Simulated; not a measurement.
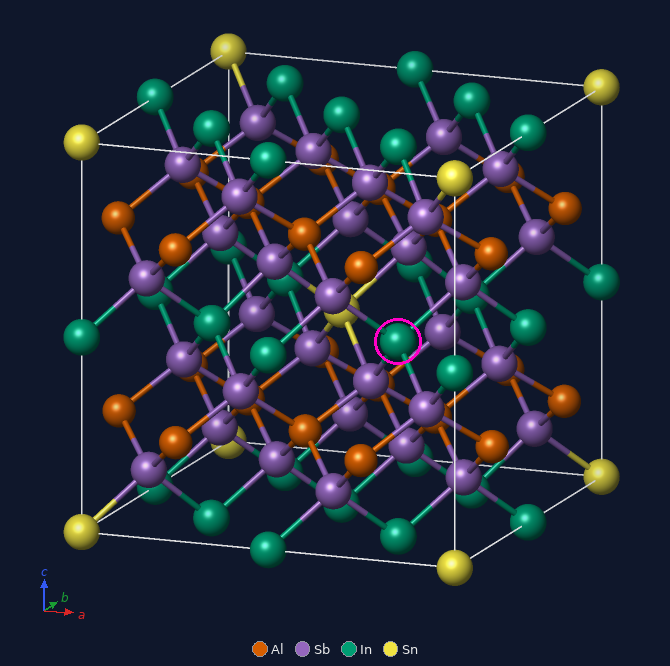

Crystal structure, ball-and-stick style, seen slightly off an axis. The frame is the drawn cell (a repeat of the simulation cell); atoms at its boundary are shown with their periodic copies.

Size of the cell: a = 12.836 Å, b = 12.836 Å, c = 12.861 Å, α = 90.00°, β = 90.00°, γ = 90.00°.

Bonding distances used: Al–Sb up to 3.38 Å, In–Sb up to 3.58 Å, Sb–Sn up to 3.61 Å (cut-off distances).

The composition is Al₈In₇SnSb₁₆.

**To which atoms is each Sn bonded?**

Four Sb in a tetrahedral arrangement at about 3.0 Å.

**Give the element and the coordination of the marked atom.**

It is an indium atom, bonded to four Sb in a tetrahedral arrangement at about 2.8 Å.

**Describe the environment of the Al atoms.**

Each Al has four Sb in a tetrahedral arrangement at about 2.7 Å.

**How do the bonded atoms link up through the crystal?**

The bonds build a three-dimensional framework.

The cell started as a structure listed in the Materials Project, repeated into a supercell with a point defect put in. The atoms were relaxed in a fixed cell with DFT PBE, scalar-relativistic, plane waves, PAW.

The PBE relaxation behind this (32 atoms in its input) needed 1.9 min of wall time on 4 threads of Intel Xeon Platinum 8488C (Sapphire Rapids), with a peak memory of 4.3 GiB. Launch command: `dft run input.yaml --threads 4 --pin off --max-ram 10240MiB --backend cpu --events-out ev --progress --plain --runs-dir out`. The host was shared with other jobs. The program was a development build.
